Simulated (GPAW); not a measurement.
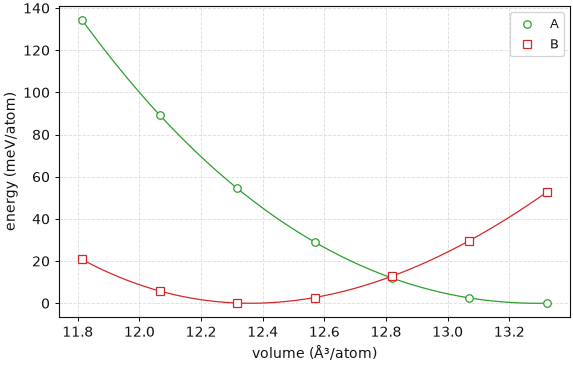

The figure compares two calculations of the energy against volume, each curve from its own zero. The first is for HfC, space group Fm-3m (No. 225).

The cell holds 2 atoms.

Method: PAW DFT in plane waves, on a grid or in atomic orbitals, no spin polarisation; energies at scaled volumes of the given cell, shape and fractions fixed, counted from the fit's minimum, third-order Birch-Murnaghan fit (GPAW 26.7.0). Level: MS2.

k mesh 8×8×8; occupations Fermi–Dirac; smearing width 0.05 eV; potentials GPAW PAW data sets (gpaw data 1.2.1); wave cutoff 800 eV; program settings basis pw.

In the second, the level changes from MS2 to vdW-DF2.

### Which of A and B is the second calculation, and what did the change do?

A. The equilibrium volume rises from 12.36 to 13.29 Å³/atom (+7.5 %) and the bulk modulus falls from 256 to 215 GPa (−16 %).

For both, limits of the calculation: the fit and the printed pressures may not fully agree, or the minimum may lie near the end of the range.

V0 and the bulk modulus come from third-order Birch–Murnaghan fits.

Wall-clock times with 2 atoms in the input: vdW-DF2 equation of state, 2.2 min; MS2 equation of state, 7.9 min. They ran on one thread of Arm Neoverse V1. The times give a sense of scale, and aren't a controlled comparison. The hosts were shared, so the times are rough.
